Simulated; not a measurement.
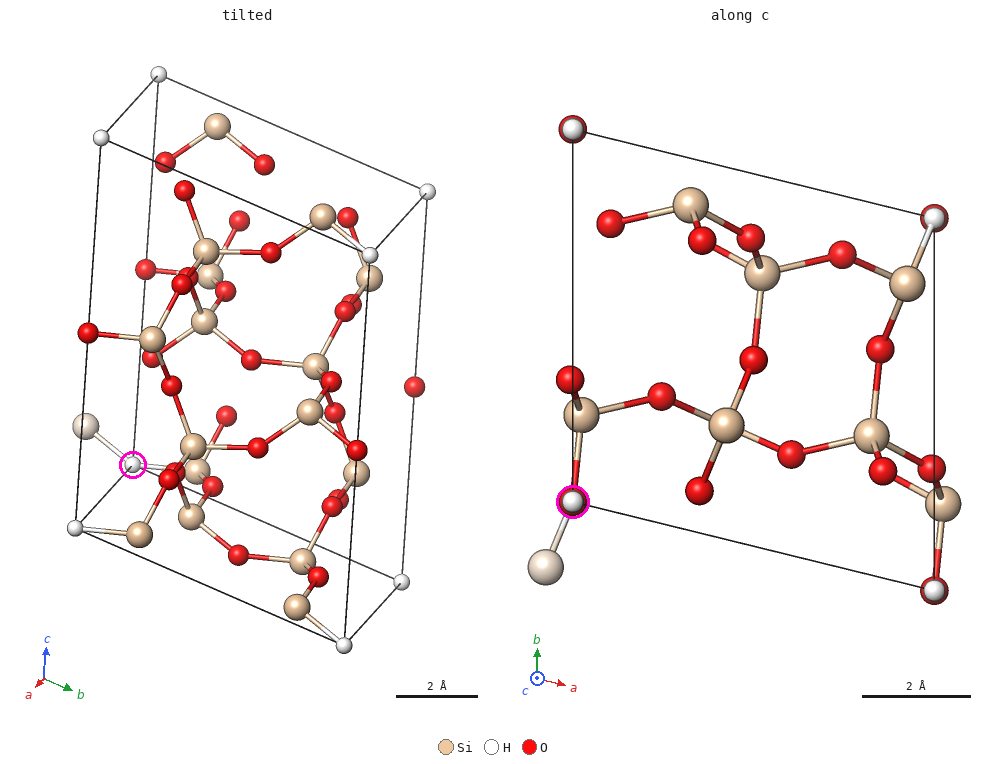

Structure drawing (ball-and-stick), viewed slightly off an axis and along the c axis. The parallelepiped is the cell (the run's own, in a reduced setting). The neighbours of the ringed atom that lie outside the box are added in fainter colours.

Sticks mark H–Si up to 1.72 Å, O–Si up to 2.05 Å (cut-off distances).

The composition is Si$_{12}$HO$_{23}$.

What does the coordination shell of O look like?

Two Si in a bent arrangement at about 1.6 Å.

Look at the ringed atom: what is it and what does it bond to?

It is the only hydrogen atom in the cell, bonded to two Si in a bent arrangement at about 1.6 Å.

How far does the bonding extend?

The bonds build a three-dimensional framework.

The structure was taken from a structure listed in the Materials Project, repeated into a supercell with a point defect put in. Earlier steps of the study may have refined or changed the cell and positions. It went into a calculation with the program.

At this level of theory the cell isn't at rest (compressed, at 5 GPa and force components up to 2.2 eV/Å), so its distances can differ from those at equilibrium, the more so the softer the solid.

The run behind this (36 atoms in its input) took 1.7 min (wall time) on one thread of Intel Xeon Platinum 8559C (Emerald Rapids). The command was `dft run input.yaml --threads 1 --pin off --max-ram 3072MiB --backend cpu --events-out ev --progress --plain --runs-dir out`. The host was shared with other jobs. The program was a development build.
